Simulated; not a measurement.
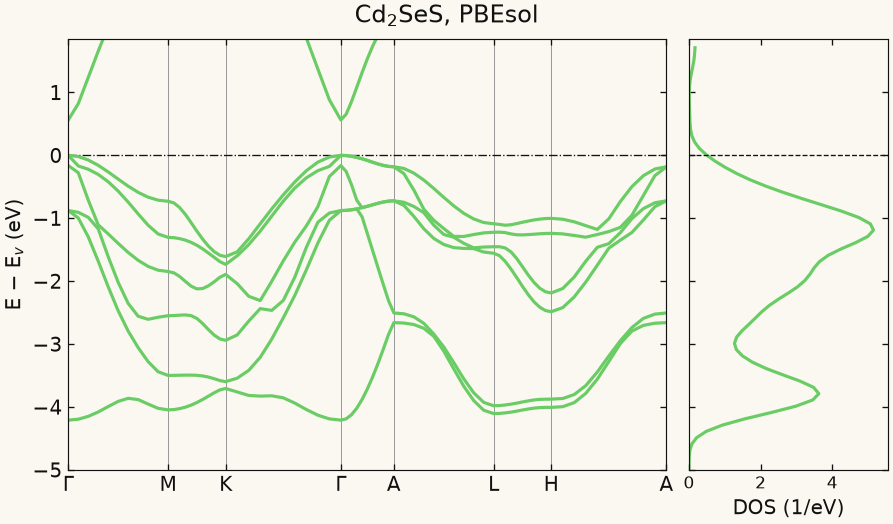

Band structure and density of states. Energies are counted from the top of the valence band. The path runs straight from each named point to the next. The DOS curve is built from the levels of the k mesh with Gaussians 0.55 eV wide, which also blur the band edges; ripples of that width can come from the mesh.

Question: Which Bravais lattice do the labels of the path belong to?

Answer: A hexagonal (primitive) lattice: the path Γ–M–K–Γ–A–L–H–A runs through the special points of its Brillouin zone.

Calculation on Cd₂SeS, space group P3m1, 4 atoms in the cell; a = 4.298 Å, c = 7.008 Å (hexagonal axes).

Method: PBEsol, PAW data sets made for the crystal, no spin polarisation, no spin-orbit coupling, 7×7×4 k mesh.

Question: Is there a gap? Give its size, its kind and where the band edges lie.

Answer: The bands leave a gap. The gap along this path is 0.56 eV and direct: both edges lie at Γ.

Question: How many bands meet at the valence-band top?

Answer: Two bands meet at the valence-band top at Γ: it is doubly degenerate (spin aside). The next level lies only 0.16 eV lower.

Question: Where is the tallest peak of the filled states in the window?

Answer: Within the window shown, the tallest peak of the filled states lies 1.2 eV under the valence-band top, at about 5.2 states per eV and cell.

Spin-orbit coupling is left out, which matters for Se. LDA, GGA and most meta-GGA functionals understate gaps. The cell comes from a database of computed structures, and whether it is the stable form of this composition wasn't checked.

Cost: the PBEsol band structure behind this (4 atoms in its input) took 22 s (wall time) on 2 threads of Arm Neoverse V2. The command was `dft run input.yaml --threads 2 --pin off --max-ram 8192MiB --backend cpu --events-out ev --progress --plain --runs-dir out`. The host was shared with other jobs. The program was a development build.
